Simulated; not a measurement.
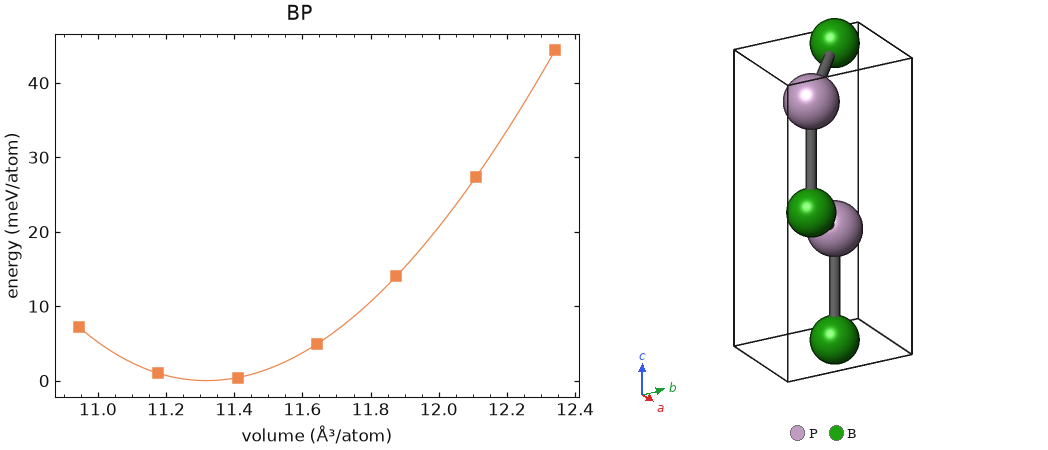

Plotted: energy against volume for BP, space group P6_3mc (No. 186). The conventional cell is drawn beside the plot.

Cell as given: a = 3.188 Å, b = 3.188 Å, c = 5.290 Å, α = 90.00°, β = 90.00°, γ = 120.00°; 4 atoms.

Method: all-electron LAPW DFT, no spin polarisation; energies at scaled volumes of the given cell, shape and fractions fixed, counted from the fit's minimum, third-order Birch-Murnaghan fit. Level: LDA.

- k mesh: 10×10×5
- occupations: Fermi–Dirac
- smearing width: 0.05 eV
- potentials: all electron LAPW, scalar relativistic
- program settings: basis error eV/atom 0.002

This calculation gives: equilibrium volume 11.32 Å³/atom and bulk modulus 177 GPa.

Now the level changes from LDA to PBEsol. Predict the effect.

The equilibrium volume rises from 11.32 to 11.54 Å³/atom (+1.9 %) and the bulk modulus falls from 177 to 170 GPa (−4.0 %).

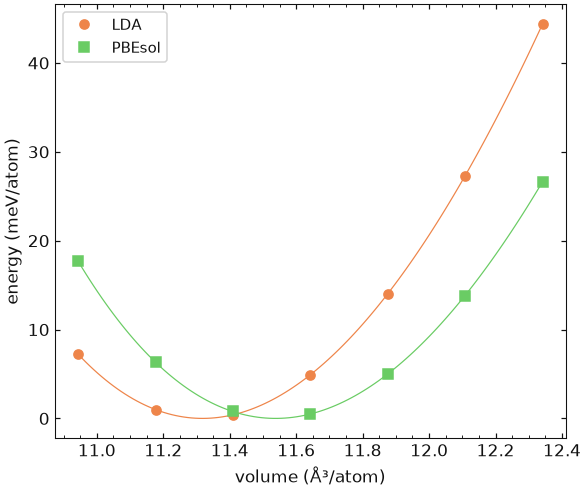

The two results together.

For both, limits of the calculation: the atomic fractions, and in a volume scan the shape, are frozen while scaling, which makes layered, chain and framework solids too stiff.

V0 and the bulk modulus come from third-order Birch–Murnaghan fits.

Wall times with 4 atoms in the input: LDA equation of state, 59 s; PBEsol equation of state, 60 s. They ran on 2 threads of Arm Neoverse V1. Each time covers all that its run computed. The hosts were shared, so the times are rough. The program was a development build.
